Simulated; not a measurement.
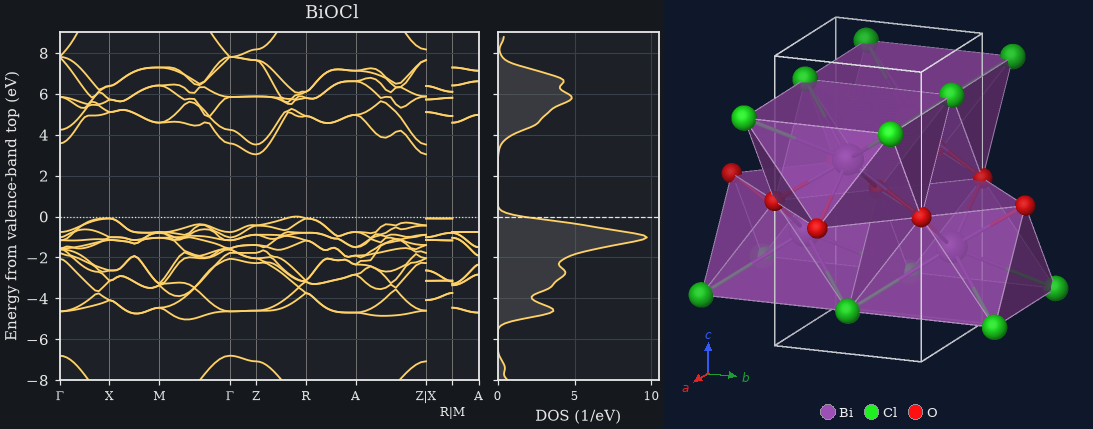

Band structure and density of states, beside the structure. Energies are counted from the top of the valence band. The DOS curve is built from the levels of the k mesh with Gaussians 0.55 eV wide, which also blur the band edges; ripples of that width can come from the mesh.

The material is BiOCl, space group P4/nmm (No. 129), 6 atoms in the cell; a = 3.886 Å, c = 7.349 Å (tetragonal axes).

Computed with an electronic-structure code: r2SCAN, built-in PAW, no spin polarisation, no spin-orbit coupling, 7×7×4 k mesh, 500 eV cutoff.

**What does the band structure say about the gap?**

A wide-gap semiconductor or insulator. The gap along this path is 3.04 eV and indirect, from the valence-band top between Z and R to the conduction-band bottom at Z; the smallest direct gap is 3.47 eV, at Z. At X the top valence band lies only 0.09 eV lower.

**Where is the tallest peak of the filled states in the window?**

Within the window shown, the tallest peak of the filled states lies 1.0 eV under the valence-band top, at about 9.7 states per eV and cell.

**What are the direct gaps at Z, X and R?**

The direct gaps are 3.47 eV at Z, 5.20 eV at X and 5.01 eV at R.

**How much do the top valence band and the lowest conduction band disperse along the path?**

The top valence band spans 1.0 eV and the lowest conduction band 2.2 eV.

Spin-orbit coupling is left out, which matters for Bi. The PAW data sets were made with another functional.

The r2SCAN band structure behind this (6 atoms in its input) took 28 s of wall time on 2 threads of Arm Neoverse V1. The command was `dft run input.yaml --threads 2 --pin off --max-ram 5632MiB --backend cpu --events-out ev --progress --plain --runs-dir out`. The host was shared with other jobs. The program was a development build.
